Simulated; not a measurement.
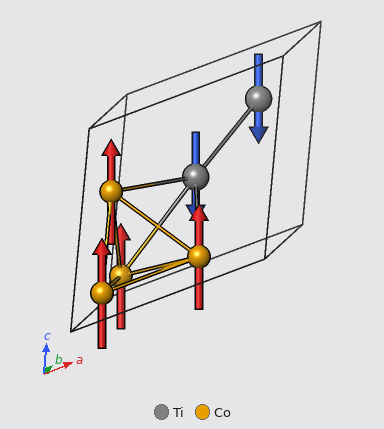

Ball-and-stick representation of a periodic structure, projected slightly off an axis. The cell (the run's own, in a reduced setting) is drawn as a box. Arrows are the site magnetic moments above 0.25 μB; longer means larger, and red and blue are up and down (without spin-orbit coupling the axis itself is arbitrary).

This is the state reached for TiCo₂. Level of theory and settings: DFT PBE, scalar-relativistic, plane waves, PAW, E_cut = 420 eV, k-points about 0.16 Å⁻¹ apart, Gaussian smearing of 0.1 eV, collinear spins.

> Characterise the magnetic order.

Ferrimagnetic (within this cell). Site moments: 2 Ti −0.3 μB and 4 Co +0.7 to +0.9 μB. The net spin moment of the whole cell is 2.2 μB, including what lies between the atoms and on sites without an arrow.

Origin of the cell: a structure based on an entry of the Crystallography Open Database. It was relaxed with DFT PBE, scalar-relativistic, plane waves, PAW under a constraint or pressure on the cell, so some stress remains.

Time and hardware: the PBE cell relaxation behind this (6 atoms in its input) took 3.9 min (wall time) on one thread of Intel Xeon 6975P-C (Granite Rapids), with a peak memory of 0.99 GiB. The host was shared, and the program was a development build.
